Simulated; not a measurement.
# Geometry relaxation of MoSe$_{2}$ (part 2 of 2)

MoSe$_{2}$ (slab, 12 atoms in the cell); DFT PBE+D3(BJ), scalar-relativistic, plane waves, PAW, no spin polarisation; cutoff 420 eV, 9×9×1 k-mesh, Gaussian smearing of 0.05 eV. The structure derives from an entry of the Crystallography Open Database. The input holds or restrains some coordinates. It belongs to a series of runs on one base structure; here: clean slab, lower half held.

Geometry of the input (Å; fractional positions):
```
3.2762  0.0000  0.0000
-1.6381  2.8373  0.0000
0.0000  0.0000  39.4467
Se 0.3333  0.6667  0.2155
Mo 0.6667  0.3333  0.2579
Se 0.3333  0.6667  0.3004
Se 0.6667  0.3333  0.3769
Mo 0.3333  0.6667  0.4193
Se 0.6667  0.3333  0.4618
Se 0.3333  0.6667  0.5382
Mo 0.6667  0.3333  0.5807
Se 0.3333  0.6667  0.6231
Se 0.6667  0.3333  0.6996
Mo 0.3333  0.6667  0.7421
Se 0.6667  0.3333  0.7845
```

**Output, continued**
```
  k-point 0: bands = ["-54.6305", "-54.6305", "-54.6281", "-54.6281", "-41.2460", "-41.2460", "-41.2460", "-41.2460", "-41.2456", "-41.2456", "-41.2455", "-41.2455", "-41.2382", "-41.2382", "-41.2382", "-41.2382", "-41.2199", "-41.2199", "-41.2199", "-41.2199", "-41.2108", "-41.2108", "-41.2106", "-41.2106", "-41.2098", "-41.2098", "-41.2095", "-41.2095", "-41.2028", "-41.2028", "-41.2028", "-41.2028", "-41.1971", "-41.1969", "-41.1951", "-41.1948", "-41.1887", "-41.1887", "-41.1778", "-41.1778", "-41.1778", "-41.1778", "-41.1613", "-41.1613", "-28.7986", "-28.7985", "-28.7967", "-28.7967", "-28.5956", "-28.5956", "-28.5956", "-28.5956", "-28.5919", "-28.5919", "-28.5919", "-28.5919", "-8.3448", "-8.2569", "-8.1375", "-8.0374", "-7.3915", "-7.2274", "-7.0673", "-6.9591", "0.0674", "0.3572", "0.7574", "1.1266", "3.2448", "3.8249", "4.0517", "4.0517", "4.0606", "4.0606", "4.0713", "4.0713", "4.0729", "4.0729", "4.5215", "5.0363", "5.0363", "5.0570", "5.0570", "5.0778", "5.0778", "5.0879", "5.0879", "5.2195", "5.5374", "6.1741", "6.4110", "6.5289", "9.0379", "9.0379", "9.0552", "9.0552", "9.0874", "9.0874", "9.1207", "9.1207", "9.2229", "9.2229", "9.2998", "9.2998", "9.3691", "9.3691", "9.4132", "9.4132", "10.9210", "10.9718", "11.8139"]
  k-point 1: bands = ["-54.6276", "-54.6276", "-54.6252", "-54.6252", "-41.2460", "-41.2460", "-41.2456", "-41.2455", "-41.2455", "-41.2455", "-41.2450", "-41.2450", "-41.2382", "-41.2382", "-41.2377", "-41.2377", "-41.2198", "-41.2198", "-41.2193", "-41.2193", "-41.2109", "-41.2108", "-41.2107", "-41.2107", "-41.2101", "-41.2099", "-41.2098", "-41.2096", "-41.2030", "-41.2030", "-41.2029", "-41.2029", "-41.1968", "-41.1967", "-41.1948", "-41.1946", "-41.1884", "-41.1884", "-41.1780", "-41.1780", "-41.1779", "-41.1779", "-41.1610", "-41.1610", "-28.7914", "-28.7913", "-28.7895", "-28.7895", "-28.6285", "-28.6285", "-28.6248", "-28.6248", "-28.6030", "-28.6030", "-28.5994", "-28.5994", "-8.1706", "-8.0846", "-7.9670", "-7.8672", "-7.2845", "-7.1262", "-6.9739", "-6.8719", "0.2759", "0.5583", "0.9541", "1.3289", "3.0448", "3.5383", "3.6083", "3.6278", "3.6426", "3.6507", "4.0397", "4.2177", "4.2308", "4.2451", "4.2497", "4.3187", "4.7576", "4.7825", "4.8070", "4.8199", "5.0514", "5.0831", "5.1904", "5.4860", "5.5721", "6.0941", "6.1935", "6.2381", "8.6505", "8.6691", "8.6852", "8.6941", "8.6948", "8.8131", "8.8462", "8.8713", "8.9211", "8.9894", "9.0811", "9.1715", "9.2781", "9.3423", "9.3843", "9.4037", "11.2067", "11.2679", "12.1467"]
  k-point 2: bands = ["-54.6201", "-54.6201", "-54.6178", "-54.6178", "-41.2459", "-41.2459", "-41.2456", "-41.2455", "-41.2441", "-41.2441", "-41.2437", "-41.2436", "-41.2381", "-41.2381", "-41.2363", "-41.2363", "-41.2198", "-41.2198", "-41.2179", "-41.2179", "-41.2111", "-41.2110", "-41.2110", "-41.2109", "-41.2108", "-41.2104", "-41.2100", "-41.2097", "-41.2034", "-41.2034", "-41.2030", "-41.2030", "-41.1962", "-41.1960", "-41.1941", "-41.1939", "-41.1878", "-41.1878", "-41.1784", "-41.1784", "-41.1781", "-41.1780", "-41.1603", "-41.1603", "-28.7731", "-28.7731", "-28.7713", "-28.7713", "-28.7112", "-28.7112", "-28.7074", "-28.7074", "-28.6219", "-28.6219", "-28.6183", "-28.6183", "-7.6876", "-7.6089", "-7.4987", "-7.4015", "-6.9878", "-6.8477", "-6.7192", "-6.6356", "0.7769", "1.0220", "1.3779", "1.7416", "2.5233", "2.6016", "2.6340", "2.7443", "2.7617", "2.9725", "3.1926", "3.2820", "4.1843", "4.2132", "4.2460", "4.2663", "4.6501", "4.6513", "4.6787", "4.7047", "4.7175", "4.7623", "4.9736", "5.2367", "5.3785", "5.4964", "5.5028", "5.5117", "7.8287", "7.9755", "8.1767", "8.3896", "8.4245", "8.5068", "8.5204", "8.6095", "8.6894", "8.7903", "8.9935", "9.1551", "9.6362", "9.7399", "9.8430", "9.9105", "11.8661", "11.9204", "12.8140"]
  k-point 11: bands = ["-54.6022", "-54.6022", "-54.5998", "-54.5998", "-41.2438", "-41.2438", "-41.2431", "-41.2431", "-41.2428", "-41.2427", "-41.2427", "-41.2427", "-41.2357", "-41.2357", "-41.2353", "-41.2353", "-41.2173", "-41.2173", "-41.2170", "-41.2170", "-41.2125", "-41.2122", "-41.2116", "-41.2116", "-41.2111", "-41.2107", "-41.2103", "-41.2103", "-41.2043", "-41.2043", "-41.2036", "-41.2036", "-41.1946", "-41.1946", "-41.1923", "-41.1923", "-41.1862", "-41.1862", "-41.1793", "-41.1793", "-41.1786", "-41.1786", "-41.1588", "-41.1588", "-28.8044", "-28.8044", "-28.8006", "-28.8006", "-28.7701", "-28.7701", "-28.7664", "-28.7664", "-28.7291", "-28.7291", "-28.7273", "-28.7273", "-6.0620", "-6.0620", "-6.0422", "-6.0422", "-6.0032", "-6.0032", "-5.9688", "-5.9688", "0.9122", "0.9780", "1.0609", "1.1234", "1.4407", "1.4407", "1.5078", "1.5078", "1.9441", "2.0577", "2.1720", "2.2480", "2.4588", "2.4588", "2.6941", "2.6941", "3.0281", "3.0281", "3.3103", "3.3103", "3.9810", "3.9810", "4.1122", "4.1122", "6.0533", "6.1128", "6.1900", "6.2520", "7.7393", "7.7393", "7.7466", "7.7467", "8.1849", "8.4757", "8.8399", "9.1474", "9.2374", "9.2374", "9.2888", "9.2888", "10.5355", "10.5355", "10.6248", "10.6248", "12.1335", "12.5785", "13.1426"]
--- Relaxed structure (2 steps of the walk, 2 accepted, 0 SCFs on fresh bases) ---
  F+E_penalty+E_count = -63590.00345498 eV   max|allowed force component| = 2.565e-2 eV/Å
  atoms:
    - { symbol: Se, position: [0.3333333333333333, 0.6666666666666667, 0.215480535] }
    - { symbol: Mo, position: [0.6666666666666667, 0.33333333333333337, 0.2579310109] }
    - { symbol: Se, position: [0.3333333333333333, 0.6666666666666667, 0.3003814867] }
    - { symbol: Se, position: [0.6666666666666667, 0.33333333333333337, 0.3768598611] }
    - { symbol: Mo, position: [0.3333333333333333, 0.6666666666666667, 0.419310337] }
    - { symbol: Se, position: [0.6666666666666667, 0.33333333333333337, 0.46176081280000003] }
    - { symbol: Se, position: [0.3333333333333333, 0.6666666666666667, 0.5382391872000001] }
    - { symbol: Mo, position: [0.6666666666666667, 0.33333333333333337, 0.580689663] }
    - { symbol: Se, position: [0.3333333333333333, 0.6666666666666667, 0.6231401389000001] }
    - { symbol: Se, position: [0.6666666666666667, 0.33333333333333337, 0.6996185133] }
    - { symbol: Mo, position: [0.3333333333333333, 0.6666666666666667, 0.7420689891] }
    - { symbol: Se, position: [0.6666666666666667, 0.33333333333333337, 0.784519465] }
```

**Trajectory as extended XYZ (Å, eV, eV/Å), 2 frames, from step=1 to step=2**
```
12
Lattice="3.2762 0.0000 0.0000 -1.6381 2.8373 0.0000 0.0000 0.0000 39.4467" Properties=species:S:1:pos:R:3:forces:R:3 step=1 energy=-63590.00345
Se    0.0000    1.8915    8.5000    0.0000   0.0000  -0.0258
Mo    1.6381    0.9458   10.1745    0.0000   0.0000   0.0037
Se    0.0000    1.8915   11.8491    0.0000   0.0000   0.0172
Se    1.6381    0.9458   14.8659    0.0000   0.0000   0.0049
Mo    0.0000    1.8915   16.5404    0.0000   0.0000   0.0007
Se    1.6381    0.9458   18.2149    0.0000   0.0000  -0.0032
Se    0.0000    1.8915   21.2318    0.0000   0.0000   0.0031
Mo    1.6381    0.9458   22.9063    0.0000   0.0000  -0.0007
Se    0.0000    1.8915   24.5808    0.0000   0.0000  -0.0049
Se    1.6381    0.9458   27.5977    0.0000   0.0000  -0.0172
Mo    0.0000    1.8915   29.2722    0.0000   0.0000  -0.0037
Se    1.6381    0.9458   30.9467    0.0000   0.0000   0.0258
12
Lattice="3.2762 0.0000 0.0000 -1.6381 2.8373 0.0000 0.0000 0.0000 39.4467" Properties=species:S:1:pos:R:3:forces:R:3 step=2 energy=-63590.00345
Se    0.0000    1.8915    8.5000    0.0000   0.0000  -0.0256
Mo    1.6381    0.9458   10.1745    0.0000   0.0000   0.0039
Se    0.0000    1.8915   11.8491    0.0000   0.0000   0.0173
Se    1.6381    0.9458   14.8659    0.0000   0.0000   0.0048
Mo    0.0000    1.8915   16.5404    0.0000   0.0000   0.0006
Se    1.6381    0.9458   18.2149    0.0000   0.0000  -0.0031
Se    0.0000    1.8915   21.2318    0.0000   0.0000   0.0031
Mo    1.6381    0.9458   22.9063    0.0000   0.0000  -0.0006
Se    0.0000    1.8915   24.5808    0.0000   0.0000  -0.0048
Se    1.6381    0.9458   27.5977    0.0000   0.0000  -0.0173
Mo    0.0000    1.8915   29.2722    0.0000   0.0000  -0.0039
Se    1.6381    0.9458   30.9467    0.0000   0.0000   0.0256
```

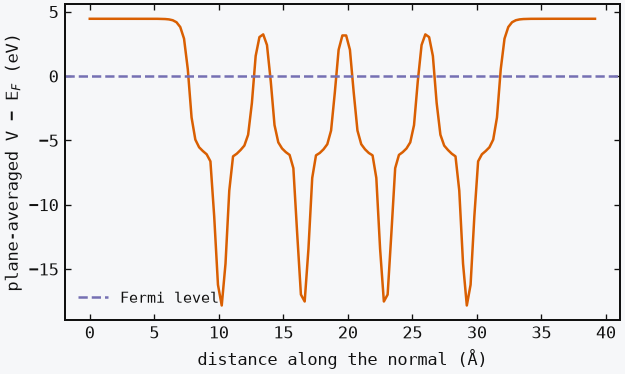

Plane average of the electrostatic potential energy of an electron across the cell, from the Fermi level. The vacuum level lies 4.45 eV above the Fermi level.

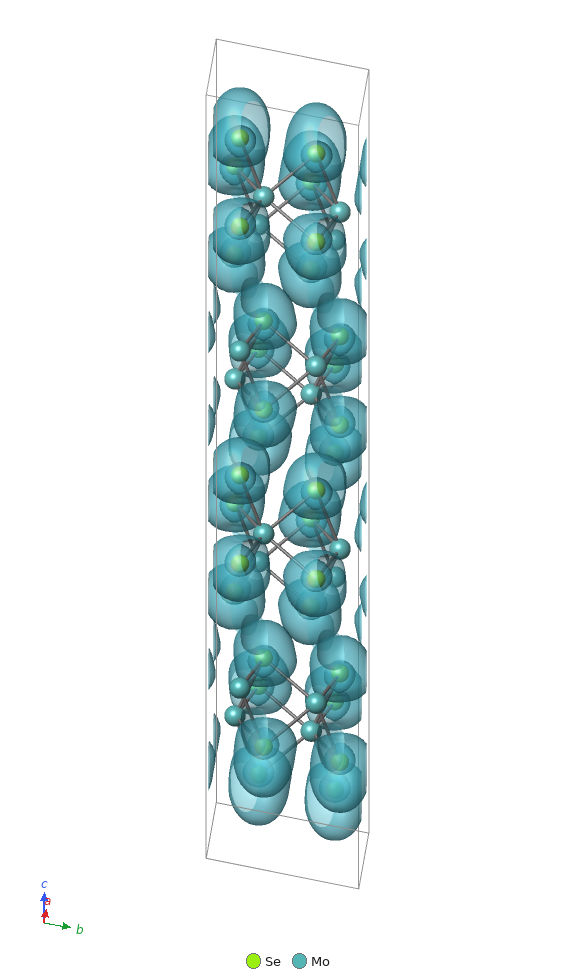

Isosurface of the electron localisation function at 0.65 (cyan), seen at an oblique angle. Core shells and regions of very low density are left out. Sticks mark near contacts. Along the contacts the grid gives the following. Mo–Se (2.53 Å): the ELF is about 0.50 at the midpoint. In a PAW calculation such maps are meaningful between the atoms, not at the nuclei.

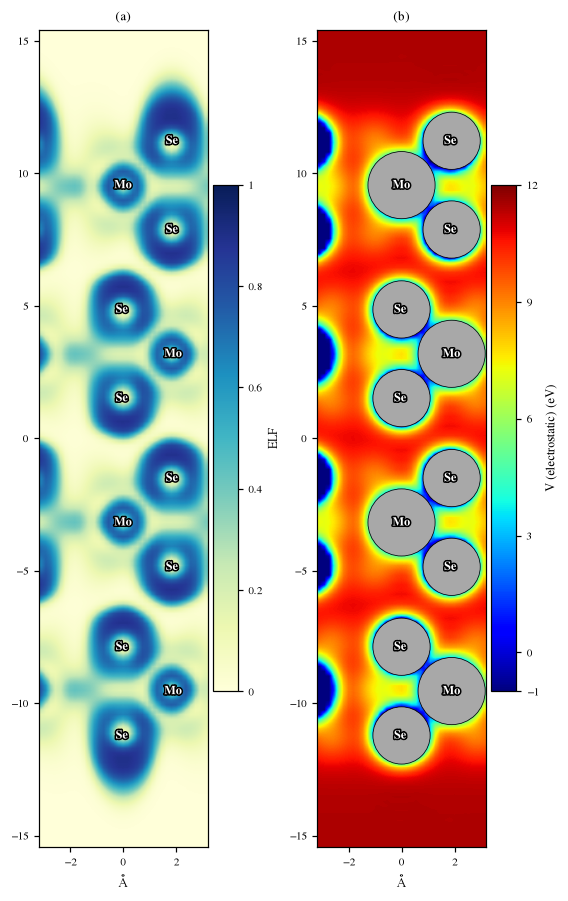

(a) ELF; (b) electrostatic potential (local pseudopotential plus Hartree) felt by an electron on the (110) plane of the calculation cell, a cut from vacuum to vacuum. Grey discs, where drawn, cover atomic cores. Atoms in the plane: Se and Mo. Mo–Se (2.53 Å): the ELF is about 0.50 at the midpoint. The strong features right at Mo lie inside the PAW spheres (semicore, d or f shells) and say nothing about bonding.

**Summary**

- outcome: converged under the restraints of the input
- electrons treated: 184
- free energy: −63590.0035 eV
- vacuum level above the Fermi level, top face: 4.45 eV
- vacuum level above the Fermi level, bottom face: 4.45 eV
- Fermi energy: 7.005 eV
- gap on the k-point mesh: 0.96 eV
- final volume: 366.68 Å³
- vacuum level above the Fermi level (upper face): 4.45 eV
- largest force (length of the vector) at the end, held atoms and coordinates included: 0.026 eV/Å
- wall time: 20 s (CPU time 77 s)
- peak memory: 1.3 GiB

**Notes**

Warnings of the run: the exchange-correlation potential is rough where the density is thin.

Hardware used: 4 threads of Intel Xeon 6975P-C (Granite Rapids). The host was shared with other jobs. The program was a development build.
